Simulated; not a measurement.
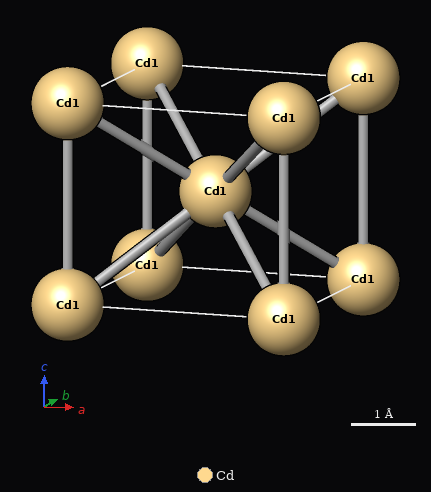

**Figure 1.** The structure (ball-and-stick view of the cell 2 times as large as that of the calculation, set on its symmetry axes, seen slightly off an axis; atoms are numbered from 1 in the order of the input). Near neighbours in the crystal (not all of them lie inside the picture): Cd has 10 Cd at 3.05 to 3.25 Å.

Single-point calculation of Cd

The run: single-point calculation of Cd (I4/mmm, 1 atom in the cell). Method and program: DFT PBE, scalar-relativistic, plane waves, PAW, no spin polarisation.

The structure derives from a Materials Project entry. Figures and captions count atoms from 1; the log counts them from 0 in places.

### Input file
```yaml
crystal:
  lattice:
    - [0.0, 2.5829752687, 1.6252080391]
    - [2.5829752687, 0.0, 1.6252080391]
    - [2.5829752687, 2.5829752687, 0.0]
  atoms:
    - { symbol: Cd, position: [0.0, 0.0, 0.0] }
basis:
  ecutwfc: 420
kpoints:
  mp_grid: { grid: [18, 18, 18] }
hamiltonian:
  xc: pbe
scf:
  occupations: { method: gaussian, width: 0.15 }
output:
  forces: true
  stress: true
  eigenvalues: true
  write_density: true
  write_potential: true
  elf: true
  volumetric_format: npy
```

Launched with:
```bash
dft run input.yaml --threads 1 --pin off --max-ram 2048MiB --backend cpu --events-out ev --progress --plain --runs-dir out
```

### The program's output
```
Engine: dft, aarch64-unknown-linux-gnu
Pseudopotentials: kind: paw
Pseudopotential: Cd, paw, valence charge 20, recommended cutoff 420 eV (normal), Cd.paw
Functional definition: PBE
  parameter kappa = 0.804
  parameter beta = 0.06672455060314922
  exchange = pbe_x(kappa = kappa, mu = beta*pi^2/3)
  correlation = pbe_c(beta = beta)
Crystal: 1 atoms, lattice volume = 21.686 Å³
Basis set: ecut = 420 eV, 425 PW (Γ), exchange–correlation on 48×48×50 points (8 copies of the dense FFT grid, shifted against one another)
Bands: 14, of which v1, the nominal top of the filled ones, is band 10 counted from 1 (9 counted from 0)
Symmetry: 16 space group operations
Space group: I4/mmm (ITA 139), of the structure as read, at distance tolerance 2.8e-5 Å
k-points: 480 of 5832
Non-local potential: Cd, projectors of the file, l = 0: 3, l = 1: 2, l = 2: 2, l = 3: 1
PAW form: soft (Blöchl's): semilocal exchange-correlation on the pseudo side does not see the compensation charge
PAW one-centre angular grid: Cd, 590 points (default); XC on 64 Gauss nodes
Initial density: superposition of atomic densities (neutral atoms: chi_scale 0, normalization atom), corrected by the library's trained network
Initial wavefunctions: pseudopotential atomic-orbital guess
Functional: x = pbe(κ = 0.804, μ = 0.2195149727645171), c = pbe(β = 0.06672455060314922)
SCF iter   1: F=—  HF=-8254.394346 eV  |F-HF|=—  |Δ(HF+E_count)|=         —  Δρ=6.22e-4  dr2=6.09e-5  ethr=1.77e-3  ⟨swp⟩=4.9  Hψ=33448  notcnv=0
preconditioner: auto → Kerker (q_TF=auto, 2.692 Å⁻¹)  [metal: Δε(μ)=0.008 eV  Ē_g=16.596 eV  σ=0.150 eV  W_gap=0.03  n_scr=12 (ndim 8)  ℏωp=27.6 eV  f_vac=0.000  D(μ)=0.48/eV (n_scr^D=0)]
SCF iter   2: F=—  HF=-8254.394498 eV  |F-HF|=—  |Δ(HF+E_count)|=   1.52e-4  Δρ=3.67e-4  dr2=2.13e-5  ethr=3.04e-7  ⟨swp⟩=2.8  Hψ=14949  notcnv=0
SCF iter   3: F=—  HF=-8254.394506 eV  |F-HF|=—  |Δ(HF+E_count)|=   8.34e-6  Δρ=7.66e-5  dr2=1.09e-6  ethr=1.07e-7  ⟨swp⟩=2.1  Hψ=8827  notcnv=0
iter 4 did not close the SCF: its close was put off for the readings that it lacked (scf_convergence_deferred on its scf_iter line)
SCF iter   4: F=-8254.394507 eV  HF=-8254.394507 eV  |F-HF|=4.62e-9  |Δ(HF+E_count)|=   3.59e-7  Δρ=1.97e-5  dr2=8.89e-8  ethr=5.47e-9  ⟨swp⟩=2.0  Hψ=7818  notcnv=0
iter 5 did not close the SCF: its close was put off for the readings that it lacked (scf_convergence_deferred on its scf_iter line)
SCF iter   5: F=-8254.394507 eV  HF=-8254.394507 eV  |F-HF|=8.55e-11  |Δ(HF+E_count)|=   8.56e-9  Δρ=4.62e-6  dr2=4.91e-9  ethr=4.45e-10  ⟨swp⟩=1.9  Hψ=7231  notcnv=0
SCF iter   6: F=-8254.394507 eV  HF=-8254.394507 eV  |F-HF|=7.82e-11  |Δ(HF+E_count)|=  2.06e-10  Δρ=8.44e-7  dr2=9.90e-11  ethr=2.46e-11  ⟨swp⟩=4.1  Hψ=29548  notcnv=0
SCF 1 converged in 6 iterations: F = -8254.394507 eV  dr2 = 9.90e-11
  greatest PAW one-centre occupation: 1.000 electrons in one spin orbital (limit 2), on the Cd atom at site 0 (counted from 0), in its partial waves of l = 0
SCF converged after 6 iterations
Free energy (F): -8254.394507 eV
Harris-Foulkes:  -8254.394507 eV  (|F-HF|=7.82e-11)
Internal energy: -8254.389101 eV  (E = F + TS)
E sigma→0 (E₀):  -8254.391804 eV
Entropy (-TS):   -0.005406 eV (-5.406 meV/atom)
Fermi energy:    14.676573 eV
--- Per-component energies (eV) ---
  E_band       = -395.168187
  E_kinetic    = 505.132976
  E_local      = -2929.298940  (includes V_loc(G=0)·N_el)
  E_nonlocal   = 32.057455
  E_hartree    = 1378.831062
  E_xc         = -177.295919
  E_vxc        = -222.401806  (∫ρ·V_xc dr)
  E_paw        = -4082.060109  (= ΣΔE_a)
  E_vpaw       = -538.320253  (= ΣTr[D̂ρ^β])
  E_aug_tail   = 0.000013  (compensation charges beyond the density's cutoff)
  E_ewald      = -2981.755640
  E_smearing   = -0.005406  (= −TS)
  E_closure    = -0.000000  (closes the sum)
  Σ components = -8254.394507   (vs F -8254.394507, Δ=0.00e0)
--- Forces (eV/Å), atoms counted from 1 ---
  atom   1  Cd    -0.00000000     0.00000000     0.00000000
  max |Σ_I F_I| component: 1.97e-31 eV/Å
--- Stress (GPa, compression-positive) ---
        4.215597       0.000000       0.000000
        0.000000       4.215597       0.000000
        0.000000       0.000000       1.378115
  P = ⅓ Tr σ = 3.2698 GPa (32.698 kbar)
--- Band table (eV; the first three rows and the last of 480) ---
  k-point 0: bands = ["-88.4378", "-49.4718", "-49.4718", "-49.4644", "5.1715", "5.4464", "5.4464", "5.7150", "5.8169", "6.0840", "28.2552", "28.2552", "30.7883", "31.2288"]
  k-point 1: bands = ["-88.4377", "-49.4723", "-49.4722", "-49.4651", "5.1835", "5.4447", "5.4520", "5.7861", "5.8418", "6.0740", "28.0758", "28.1210", "29.9851", "30.7308"]
  k-point 2: bands = ["-88.4375", "-49.4744", "-49.4735", "-49.4665", "5.1995", "5.4236", "5.4880", "5.8284", "6.0267", "6.1229", "27.5526", "27.7197", "27.9914", "29.8661"]
  k-point 479: bands = ["-88.4324", "-49.5037", "-49.5037", "-49.4880", "4.7866", "4.8263", "6.3020", "6.3020", "6.3756", "17.1168", "17.1168", "19.7566", "20.1199", "21.9218"]
```

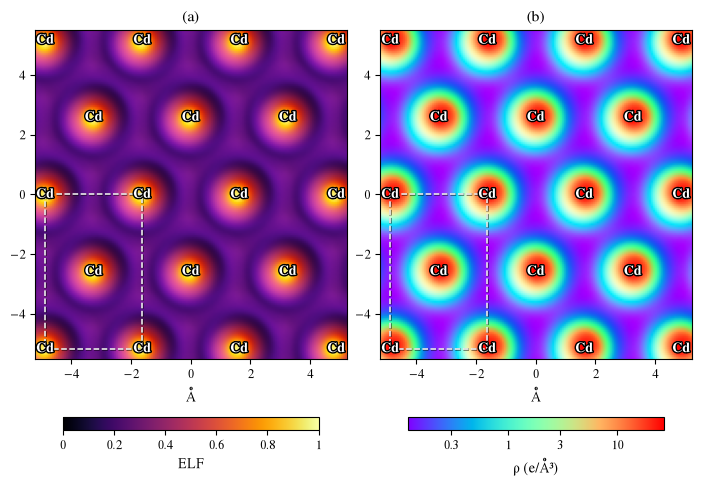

**Figure 2.** (a) ELF; (b) valence electron density on the (110) plane of the conventional cell. The section cuts through Cd sites. Cd–Cd (3.05 Å): the density is about 0.17 e/Å³ at the midpoint; the ELF is about 0.20 at the midpoint; no shared electron pair. Cd–Cd (3.25 Å): ρ is about 0.14 e/Å³ halfway; the ELF is about 0.25 at the midpoint; no localised pair between them. Away from the nuclei the density in this plane falls to 0.12 e/Å³ at its lowest. The strong features right at Cd lie inside the PAW spheres (semicore, d or f shells) and say nothing about bonding. The plotted fields are those of the smooth pseudo-waves, so they aren't physical inside the PAW spheres.

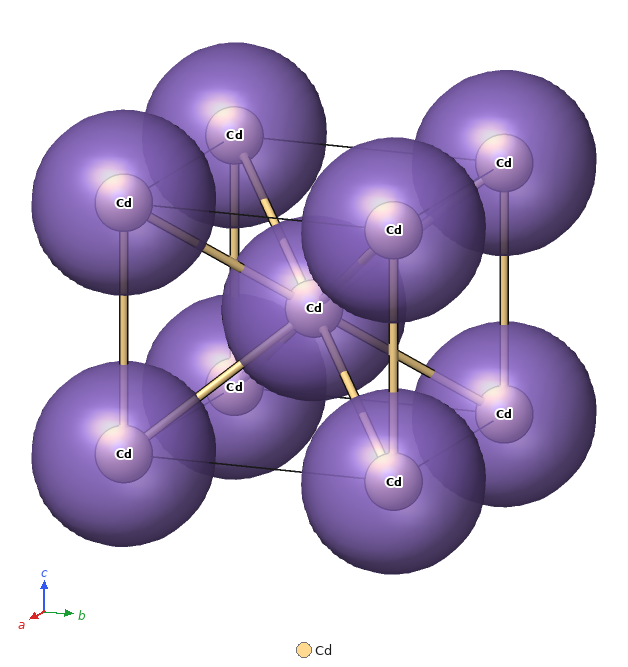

**Figure 3.** Isosurface of the valence charge density (pseudo) at 0.3 e/Å³ (purple), seen slightly off an axis. Sticks mark near contacts. The outline is the cell set on symmetry axes. At this value the density breaks into separate islands; it holds about 90 % of the electrons treated as valence (semicore included). It is pinched off along the Cd–Cd (3.05 Å) and Cd–Cd (3.25 Å) contacts. On the grid the lowest density along these lines, outside the cores, is 0.17 e/Å³ (Cd–Cd, 3.05 Å) and 0.14 e/Å³ (Cd–Cd, 3.25 Å).

### Key numbers

- outcome: converged
- space group (tolerance 0.01 Å): I4/mmm (139)
- electrons treated: 20
- free energy: −8254.3945 eV
- Fermi energy: 14.677 eV
- gap on the k-point mesh: none (metallic)
- pressure: 3.27 GPa
- largest force (length of the vector): under 0.001 eV/Å
- hardware: 1 thread of Arm Neoverse V2, 24 GiB of memory available, shared host
- wall time: 7.6 s
- peak memory: 0.38 GiB
